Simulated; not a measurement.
Cs2NaYCl6

```
Cs Y Cl Na
1.0
    10.68681    0.00000    0.00000
     0.00000   10.68681    0.00000
     0.00000    0.00000   10.68681
Cs Y Cl Na
8 4 24 4
Direct
  0.25000 0.25000 0.25000
  0.75000 0.75000 0.25000
  0.75000 0.25000 0.75000
  0.25000 0.75000 0.75000
  0.75000 0.25000 0.25000
  0.25000 0.75000 0.25000
  0.25000 0.25000 0.75000
  0.75000 0.75000 0.75000
  0.00000 0.00000 0.00000
  0.50000 0.50000 0.00000
  0.50000 0.00000 0.50000
  0.00000 0.50000 0.50000
  0.24390 0.00000 0.00000
  0.74390 0.50000 0.00000
  0.74390 0.00000 0.50000
  0.24390 0.50000 0.50000
  0.00000 0.24390 0.00000
  0.50000 0.74390 0.00000
  0.50000 0.24390 0.50000
  0.00000 0.74390 0.50000
  0.75610 0.00000 0.00000
  0.25610 0.50000 0.00000
  0.25610 0.00000 0.50000
  0.75610 0.50000 0.50000
  0.50000 0.25610 0.00000
  0.00000 0.75610 0.00000
  0.00000 0.25610 0.50000
  0.50000 0.75610 0.50000
  0.00000 0.00000 0.24390
  0.50000 0.50000 0.24390
  0.50000 0.00000 0.74390
  0.00000 0.50000 0.74390
  0.50000 0.00000 0.25610
  0.00000 0.50000 0.25610
  0.00000 0.00000 0.75610
  0.50000 0.50000 0.75610
  0.50000 0.00000 0.00000
  0.00000 0.50000 0.00000
  0.00000 0.00000 0.50000
  0.50000 0.50000 0.50000
```

Space group Fm-3m.

The calculation used DFT, PAW plane waves, PBE.

Core electrons are frozen (PAW), and the valence fields are smoothed inside the atomic spheres.

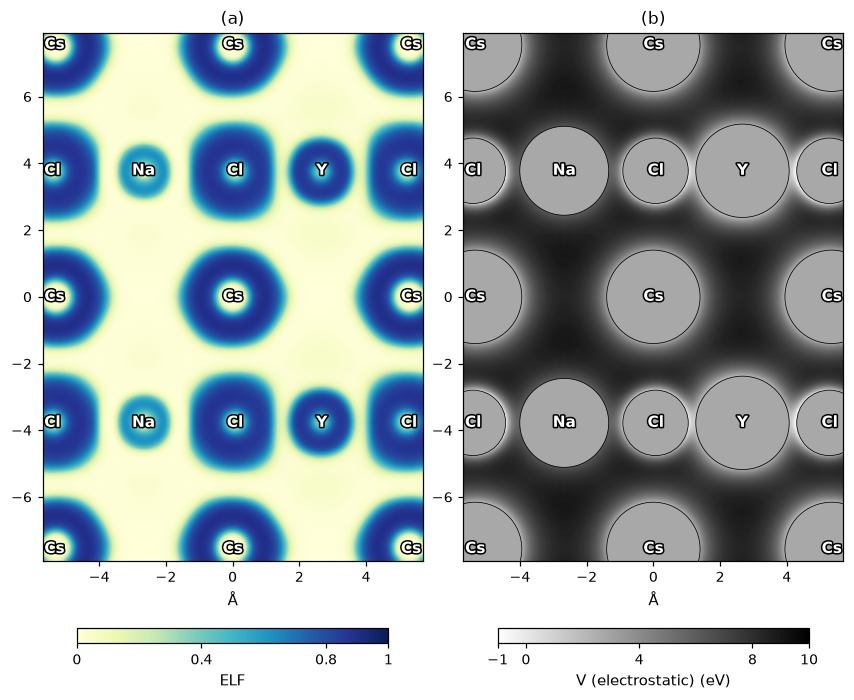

Figure 1. (a) electron localisation function; (b) electrostatic potential energy of an electron on the (110) plane of the conventional cell. Grey discs cover the atomic cores in the potential map.

Q: Read the bonding off the picture.

A: The section cuts through Cs, Y, Cl and Na sites. Y–Cl (2.61 Å): the ELF peaks at about 0.85 in the valence shell of Cl, 0.8 Å from its nucleus, and is about 0.25 at the midpoint: a largely ionic contact. Na–Cl (2.74 Å): the ELF peaks at about 0.90 in the valence shell of Cl, 0.8 Å from its nucleus, and is about 0.40 at the midpoint (a largely ionic contact). Cs–Cl (3.78 Å): the ELF is about 0 at the midpoint; a largely ionic contact. The features right at Cs, Y and Na lie inside the PAW spheres, where the map follows smoothed inner orbitals and isn't to be read closely. Outside the cores the potential energy rises away from the atoms and is highest about 2.0 Å from the nearest atoms; its zero is arbitrary.

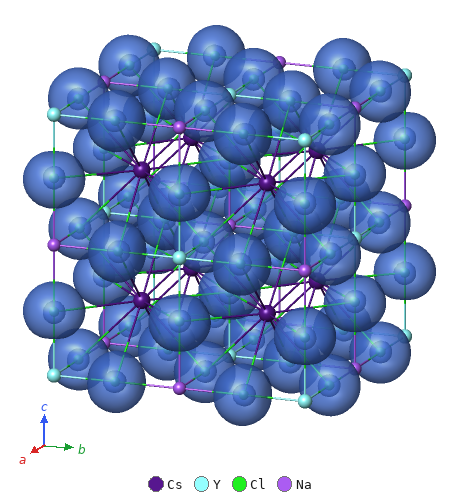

Figure 2. Isosurface of the electron localisation function at 0.75 (blue), seen slightly off an axis. Core shells are left out. Sticks mark near contacts.

Q: What do the ELF domains correspond to?

A: The surface consists of 24 regions wrapped around Cl (the valence shell of each), counted in one cell of 40 atoms. Regions shared between cells count once.

Q: How much charge does the calculation move between the atoms?

A: Electrons move from Cs, Y and Na towards Cl. Bader charges: Cs +0.87, Y +2.09, Cl −0.79 and Na +0.87 e.

Q: Does the calculation make it a metal, or give it a gap?

A: It is gapped, with a Kohn–Sham gap of 5.1 eV on the k-point mesh, an upper bound to the gap of this method.

Time and hardware: the run behind this (10 atoms in its input) took 1.9 min of wall time on one thread (processor not recorded). The program was a development build.
